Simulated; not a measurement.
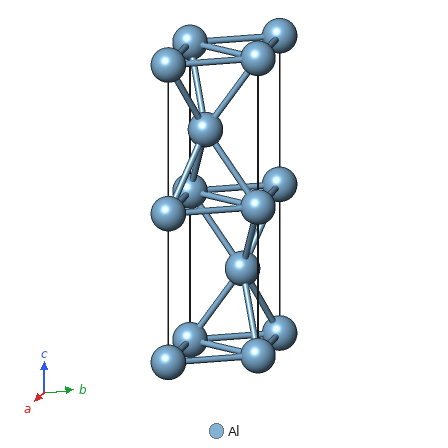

System: Al, space group P6_3/mmc (No. 194). The picture shows the cell.

Structure:
```xyz
4
Lattice="2.8148 0.0000 0.0000 -1.4074 2.4377 0.0000 0.0000 0.0000 9.2418" Properties=species:S:1:pos:R:3 pbc="T T T"
Al    0.0000    0.0000    0.0000
Al    0.0000    1.6251    2.3104
Al    0.0000    0.0000    4.6209
Al    1.4074    0.8126    6.9313
```

One of the inputs:
```
crystal:
  lattice:
    - [2.8147782361, 0.0, 0.0]
    - [-1.4073891181, 2.4376694585, 0.0]
    - [0.0, 0.0, 9.2417962351]
  atoms:
    - { symbol: Al, position: [0.0, 0.0, 0.0] }
    - { symbol: Al, position: [0.3333333333, 0.6666666667, 0.25] }
    - { symbol: Al, position: [0.0, 0.0, 0.5] }
    - { symbol: Al, position: [0.6666666667, 0.3333333333, 0.75] }
basis:
  ecutwfc: 420
kpoints:
  mp_grid: { grid: [21, 21, 6] }
hamiltonian:
  xc: pbe
  dispersion: d3bj
scf:
  occupations: { method: gaussian, width: 0.1 }
output:
  forces: true
  stress: true
  eigenvalues: true
```

Run as:
```bash
dft run input.yaml --threads 1 --pin off --max-ram 2560MiB --backend cpu --events-out ev --progress --plain --runs-dir out
```

Computed with an electronic-structure code: energy, stress and cell of a relaxed crystal along a series of strains, atoms and what the cell freedom names relaxed within the symmetry; plane waves with PAW datasets, Γ-centred k mesh; energies extrapolated to zero smearing. Level: PBE with D3(BJ), no spin polarisation.

- wave cutoff: 420 eV
- k mesh: 21×21×6
- occupations: Gaussian
- smearing width: 0.1 eV
- strain kind: stretch along c with a and b held
- cell freedom: cell held, only c stretched

Predict the energy change against strain. The strain takes the values −3, −2, −1, 0, 1, 2, 3 %.

The energy rises on both sides of the starting structure, which is therefore the lowest of these points. The energy change is 8.15 meV/atom at strain −3 % and 5.89 meV/atom at 3 %; the lowest computed point is at strain 0 % (0.00 meV/atom), and no other minimum shows. The solid is metallic at every point.

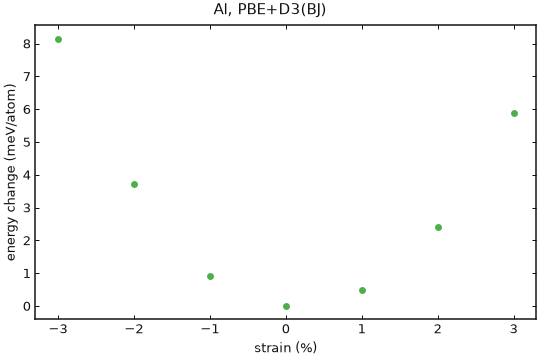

Keep in mind: given cell holds a small stress on this mesh.

Cost: 7 timed runs behind this (PBE+D3(BJ) single point; inputs of 4 atoms) took 10 to 13 s of wall time each (median 11 s), on one thread of Arm Neoverse V2. The hosts were shared with other jobs. The program was a development build.
